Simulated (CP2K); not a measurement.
## Single-point calculation, with input and output: Si

The run: single-point calculation of Si (2 atoms in the cell). Method and program: DFTB (no charge self-consistency), tables shipped with the program (CP2K 2026.2).

The structure derives from an entry of the Crystallography Open Database. The geometry comes from this level: r2SCAN.

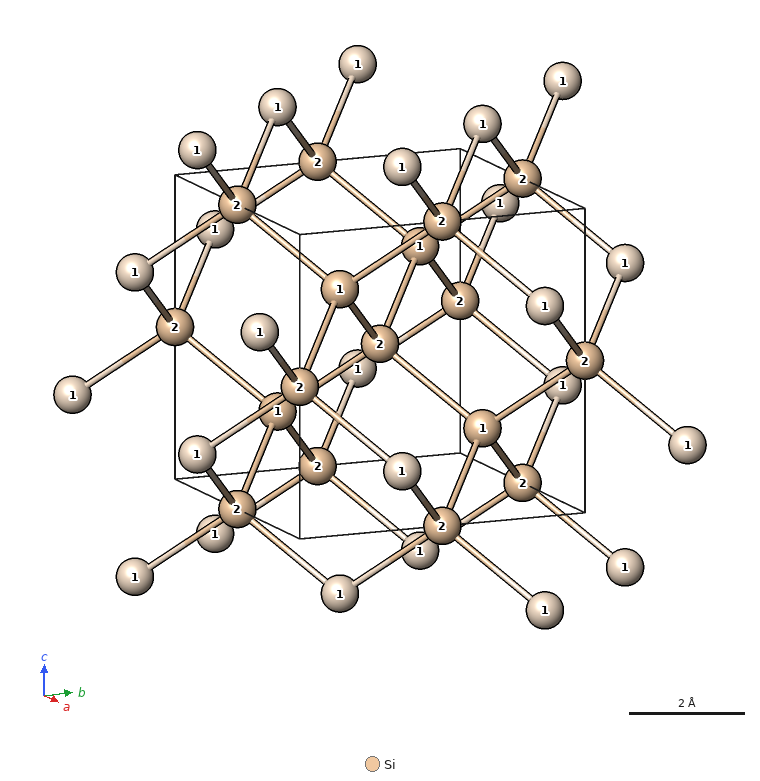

*The structure (ball-and-stick view of the cell 4 times as large as that of the calculation, set on its symmetry axes, seen slightly off an axis; neighbours outside the cell are drawn fainter; atoms are numbered from 1 in the order of the input).*

Near neighbours in the crystal (not all of them lie inside the picture): Si has 4 Si at 2.36 Å.

Key numbers:

```tsv
quantity	value
outcome	converged
space group (tolerance 0.01 Å)	Fd-3m (227)
electrons treated	8
free energy	−68.8755 eV
band gap	2.84 eV
pressure	−3.48 GPa
largest force (length of the vector)	under 0.001 eV/Å
hardware	2 threads of Intel Xeon @ 2.50GHz (Skylake/Cascade Lake), 189 GiB of memory available, shared host
wall time	2.4 s (CPU time 2.2 s)
peak memory	0.18 GiB
```

Input file:
```
&GLOBAL
 PROJECT run
 RUN_TYPE ENERGY_FORCE
 PRINT_LEVEL LOW
&END GLOBAL
&FORCE_EVAL
 METHOD QS
 STRESS_TENSOR ANALYTICAL
 &DFT
  &QS
   METHOD DFTB
   &DFTB
    SELF_CONSISTENT F
    &PARAMETER
     PARAM_FILE_PATH DFTB/nonscc
     PARAM_FILE_NAME nonscc_parameter
    &END PARAMETER
   &END DFTB
  &END QS
  &POISSON
   &EWALD
    EWALD_TYPE SPME
    GMAX 25
   &END EWALD
  &END POISSON
  &KPOINTS
   SCHEME MONKHORST-PACK 5 5 5
   SYMMETRY F
   FULL_GRID F
  &END KPOINTS
  &SCF
   ADDED_MOS 8
   EPS_SCF 1e-6
   MAX_SCF 80
   &DIAGONALIZATION
   &END DIAGONALIZATION
   &MIXING
    METHOD DIRECT_P_MIXING
    ALPHA 0.3
   &END MIXING
   &SMEAR
    METHOD FERMI_DIRAC
    ELECTRONIC_TEMPERATURE [K] 232
   &END SMEAR
   &PRINT
    &ITERATION_INFO
    &END ITERATION_INFO
   &END PRINT
  &END SCF
  &PRINT
   &BAND_STRUCTURE
    FILE_NAME bands.bs
    ADDED_MOS 6
    &KPOINT_SET
     UNITS B_VECTOR
     SPECIAL_POINT 0.00000000 0.00000000 0.00000000
     NPOINTS 0
    &END KPOINT_SET
    &KPOINT_SET
     UNITS B_VECTOR
     SPECIAL_POINT 0.50000000 0.00000000 0.50000000
     NPOINTS 0
    &END KPOINT_SET
    &KPOINT_SET
     UNITS B_VECTOR
     SPECIAL_POINT 0.62500000 0.25000000 0.62500000
     NPOINTS 0
    &END KPOINT_SET
    &KPOINT_SET
     UNITS B_VECTOR
     SPECIAL_POINT 0.37500000 0.37500000 0.75000000
     NPOINTS 0
    &END KPOINT_SET
    &KPOINT_SET
     UNITS B_VECTOR
     SPECIAL_POINT 0.50000000 0.50000000 0.50000000
     NPOINTS 0
    &END KPOINT_SET
    &KPOINT_SET
     UNITS B_VECTOR
     SPECIAL_POINT 0.50000000 0.25000000 0.75000000
     NPOINTS 0
    &END KPOINT_SET
    &KPOINT_SET
     UNITS B_VECTOR
     SPECIAL_POINT 0.00000000 0.41927100 0.41927100
     NPOINTS 0
    &END KPOINT_SET
    &KPOINT_SET
     UNITS B_VECTOR
     SPECIAL_POINT 0.25000000 0.00000000 0.00000000
     NPOINTS 0
    &END KPOINT_SET
    &KPOINT_SET
     UNITS B_VECTOR
     SPECIAL_POINT 0.00000000 0.25000000 0.00000000
     NPOINTS 0
    &END KPOINT_SET
    &KPOINT_SET
     UNITS B_VECTOR
     SPECIAL_POINT 0.00000000 0.00000000 0.25000000
     NPOINTS 0
    &END KPOINT_SET
    &KPOINT_SET
     UNITS B_VECTOR
     SPECIAL_POINT 0.25000000 0.25000000 0.00000000
     NPOINTS 0
    &END KPOINT_SET
    &KPOINT_SET
     UNITS B_VECTOR
     SPECIAL_POINT 0.25000000 0.00000000 0.25000000
     NPOINTS 0
    &END KPOINT_SET
    &KPOINT_SET
     UNITS B_VECTOR
     SPECIAL_POINT 0.00000000 0.25000000 0.25000000
     NPOINTS 0
    &END KPOINT_SET
    &KPOINT_SET
     UNITS B_VECTOR
     SPECIAL_POINT 0.25000000 0.25000000 0.25000000
     NPOINTS 0
    &END KPOINT_SET
   &END BAND_STRUCTURE
  &END PRINT
 &END DFT
 &SUBSYS
  &CELL
   A 3.84966053 0.00000000 0.00000000
   B 1.92483026 3.33390381 0.00000000
   C 1.92483026 1.11130127 3.14323466
  &END CELL
  &COORD
   SCALED
   Si 0.75000000 0.75000000 0.75000000
   Si 0.50000000 0.50000000 0.50000000
  &END COORD
 &END SUBSYS
 &PRINT
  &STRESS_TENSOR
  &END STRESS_TENSOR
  &FORCES
  &END FORCES
 &END PRINT
&END FORCE_EVAL
```

Command:
```bash
cp2k.psmp -i run.inp
```

Log:
```
CP2K| version string:                                       CP2K version 2026.2
 CP2K|            td4 dftd4_v4_2 s_dftd3 mctc-lib tblite sirius libvori libbqb l
 CP2K|            libvdwxc hdf5 trexio greenx
 CP2K| Input file name                                                   run.inp

 GLOBAL| Force Environment number                                              1
 GLOBAL| Cholesky decomposition library                                ScaLAPACK
 GLOBAL| Direct generalized diagonalization requested                          F
 GLOBAL| Matrix multiplication library                                 ScaLAPACK

 GENERATE|  Preliminary Number of Bonds generated:                             0
 GENERATE|  Achieved consistency in connectivity generation.

              #####   #####        # ######  ####### ####### ######
             #     # #     #      #  #     # #          #    #     #
             #     # #           #   #     # #          #    #     #
             #     #  #####     #    #     # #####      #    ######
             #   # #       #   #     #     # #          #    #     #
             #    #  #     #  #      #     # #          #    #     #
              #### #  #####  #       ######  #          #    ######

                                    Version 0.2
                               J. Hutter and T. Heine

 EWALD| Summation is done by:                                               SPME
 EWALD| Alpha parameter [       ANGSTROM^-1]                              0.3500
 EWALD| Real Space Cutoff [          ANGSTROM]                            9.6398
 EWALD| G-space max. Miller index                         25        25        25
 EWALD| Spline interpolation order                                             6

 TOTAL NUMBERS AND MAXIMUM NUMBERS

  Total number of            - Atomic kinds:                                   1
                             - Atoms:                                          2
                             - Shell sets:                                     0
                             - Shells:                                         6
                             - Primitive Cartesian functions:                  0
                             - Cartesian basis functions:                     20
                             - Spherical basis functions:                     18

  Maximum angular momentum of the orbital basis functions:                     2

  LRI_AUX Basis:
  Total number of            - Shell sets:                                     0
                             - Shells:                                         6
                             - Primitive Cartesian functions:                  0
                             - Cartesian basis functions:                     20
                             - Spherical basis functions:                     18
                               Maximum angular momentum                        2

  RI_HXC Basis:
  Total number of            - Shell sets:                                     0
                             - Shells:                                         6
                             - Primitive Cartesian functions:                  0
                             - Cartesian basis functions:                     20
                             - Spherical basis functions:                     18
                               Maximum angular momentum                        2

  AUX_FIT ADMM-Basis:
  Total number of            - Shell sets:                                     0
                             - Shells:                                         6
                             - Primitive Cartesian functions:                  0
                             - Cartesian basis functions:                     20
                             - Spherical basis functions:                     18
                               Maximum angular momentum                        2

  Nuclear Basis:
  Total number of            - Quantum atomic kinds:                           0
                             - Quantum atoms:                                  0
                             - Shell sets:                                     0
                             - Shells:                                         6
                             - Primitive Cartesian functions:                  0
                             - Cartesian basis functions:                     20
                             - Spherical basis functions:                     18
                               Maximum angular momentum                        2
                        added MOs                                         8    0
                        --------------------------------------------------------
                        Smear method:                                FERMI_DIRAC
                        Electronic temperature [K]:                        232.0
                        Electronic temperature [a.u.]:                  7.35E-04
                        Accuracy threshold:                             1.00E-10
                        --------------------------------------------------------
                        No outer SCF

 Extrapolation method: initial_guess

 Number of electrons:                                                          8
 Number of occupied orbitals:                                                  4
 Number of molecular orbitals:                                                12

 Number of orbital functions:                                                 18
 Number of independent orbital functions:                                     18

 Diagonalization                       Time:      0.34             -2.5311263114
  Core Hamiltonian energy:                                     -2.58855461945047
  Repulsive potential energy:                                   0.05742830807596
  Dispersion energy:                                            0.00000000000000
  Electronic entropic energy:                                  -0.00000000000000
  Fermi energy:                                                -0.10548498750829

  Total energy:                                                -2.53112631137450

 KPOINTS| Band Structure Calculation
 KPOINTS| Number of k-point sets                                              14
 KPOINTS| Number of added MOs/bands                                            6
 KPOINTS| Number of k-points in set    1                                       1
 KPOINTS| In units of b-vector [2pi/Bohr]
 KPOINTS| Special point     1 not specifi     0.000000     0.000000     0.000000
 KPOINTS| Time for k-point line                                            0.004
 KPOINTS| Number of k-points in set    2                                       1
 KPOINTS| In units of b-vector [2pi/Bohr]
 KPOINTS| Special point     1 not specifi     0.500000     0.000000     0.500000
 KPOINTS| Time for k-point line                                            0.026
 KPOINTS| Number of k-points in set    3                                       1
 KPOINTS| In units of b-vector [2pi/Bohr]
 KPOINTS| Special point     1 not specifi     0.625000     0.250000     0.625000
 KPOINTS| Time for k-point line                                            0.003
 KPOINTS| Number of k-points in set    4                                       1
 KPOINTS| In units of b-vector [2pi/Bohr]
 KPOINTS| Special point     1 not specifi     0.375000     0.375000     0.750000
 KPOINTS| Time for k-point line                                            0.002
 KPOINTS| Number of k-points in set    5                                       1
 KPOINTS| In units of b-vector [2pi/Bohr]
 KPOINTS| Special point     1 not specifi     0.500000     0.500000     0.500000
 KPOINTS| Time for k-point line                                            0.004
 KPOINTS| Number of k-points in set    6                                       1
 KPOINTS| In units of b-vector [2pi/Bohr]
 KPOINTS| Special point     1 not specifi     0.500000     0.250000     0.750000
 KPOINTS| Time for k-point line                                            0.004
 KPOINTS| Number of k-points in set    7                                       1
 KPOINTS| In units of b-vector [2pi/Bohr]
 KPOINTS| Special point     1 not specifi     0.000000     0.419271     0.419271
 KPOINTS| Time for k-point line                                            0.003
 KPOINTS| Number of k-points in set    8                                       1
 KPOINTS| In units of b-vector [2pi/Bohr]
 KPOINTS| Special point     1 not specifi     0.250000     0.000000     0.000000
 KPOINTS| Time for k-point line                                            0.003
 KPOINTS| Number of k-points in set    9                                       1
 KPOINTS| In units of b-vector [2pi/Bohr]
 KPOINTS| Special point     1 not specifi     0.000000     0.250000     0.000000
 KPOINTS| Time for k-point line                                            0.003
 KPOINTS| Number of k-points in set   10                                       1
 KPOINTS| In units of b-vector [2pi/Bohr]
 KPOINTS| Special point     1 not specifi     0.000000     0.000000     0.250000
 KPOINTS| Time for k-point line                                            0.003
 KPOINTS| Number of k-points in set   11                                       1
 KPOINTS| In units of b-vector [2pi/Bohr]
 KPOINTS| Special point     1 not specifi     0.250000     0.250000     0.000000
 KPOINTS| Time for k-point line                                            0.003
 KPOINTS| Number of k-points in set   12                                       1
 KPOINTS| In units of b-vector [2pi/Bohr]
 KPOINTS| Special point     1 not specifi     0.250000     0.000000     0.250000
 KPOINTS| Time for k-point line                                            0.003
 KPOINTS| Number of k-points in set   13                                       1
 KPOINTS| In units of b-vector [2pi/Bohr]
 KPOINTS| Special point     1 not specifi     0.000000     0.250000     0.250000
 KPOINTS| Time for k-point line                                            0.003
 KPOINTS| Number of k-points in set   14                                       1
 KPOINTS| In units of b-vector [2pi/Bohr]
 KPOINTS| Special point     1 not specifi     0.250000     0.250000     0.250000
 KPOINTS| Time for k-point line                                            0.003

 ENERGY| Total FORCE_EVAL ( QS ) energy [hartree]             -2.531126311374505

 FORCES| Atomic forces [hartree/bohr]
 FORCES|   Atom     x               y               z               |f|
 FORCES|      1  3.82758075E-10 -2.47964168E-10  1.41688514E-10   4.77562151E-10
 FORCES|      2 -3.82758075E-10  2.47964168E-10 -1.41688514E-10   4.77562151E-10
 FORCES| Sum     3.10905656E-19  2.79520873E-20 -1.88041314E-19
 FORCES| Total atomic force                                       3.64421709E-19

 STRESS| Analytical stress tensor [bar]
 STRESS|                        x                   y                   z
 STRESS|      x       -3.47902210968E+04   1.72587355846E-03   1.21999197079E-03
 STRESS|      y        1.72587355846E-03  -3.47902183244E+04  -4.46600527916E-04
 STRESS|      z        1.21999197079E-03  -4.46600527916E-04  -3.47902210640E+04
 STRESS| 1/3 Trace                                            -3.47902201617E+04
 STRESS| Determinant                                          -4.21086706584E+13

 STRESS| Eigenvectors and eigenvalues of the analytical stress tensor [bar]
 STRESS|                        1                   2                   3
 STRESS| Eigenvalues  -3.47902228579E+04  -3.47902201352E+04  -3.47902174921E+04
 STRESS|      x           0.736887656787      0.511306057763      0.442224712753
 STRESS|      y          -0.338190363045     -0.287596143566      0.896055654828
 STRESS|      z          -0.585340806384      0.809848487991      0.039007267031
```
